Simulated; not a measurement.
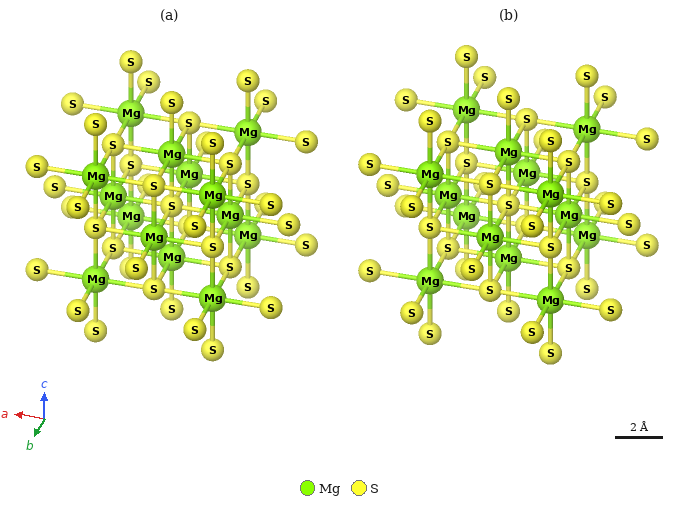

Left: a symmetric starting cell of MgS. Right: the same structure after one change, at the same scale. The picture is a ball-and-stick view of the conventional cell (4 times the calculation's cell), seen from a free direction. Lengths and directions refer to the drawn axes.

All numbers below come from DFT PBE, scalar-relativistic, plane waves, PAW. (plane-wave cutoff 420 eV; k-point mesh 8 × 8 × 8; occupations gaussian; smearing width 0.02 eV; no spin polarisation)

Which change leads from the left to the right?

All lengths are scaled by +3.0 % (volume +9.3 %), the atoms keeping their fractional coordinates. No relaxation follows. The starting cell wasn't computed here and needn't be at equilibrium, so the pressure needn't be due to the change alone.

What does the change do?

The pressure is −4.7 GPa (not all of it need come from the change, since the unchanged cell can be under pressure at this level too). All forces vanish by symmetry. Among the bonded contacts that change: Mg–S 2.602 → 2.680 Å. The space group stays Fm-3m (No. 225).

Time and hardware: the PBE single point behind this (2 atoms in its input) needed 2.2 s (wall time) on one thread (processor not recorded). Command: `dft run input.yaml --threads 1 --pin off --max-ram 1331MiB --backend cpu --events-out ev --progress --plain --runs-dir out`. The program was a development build.
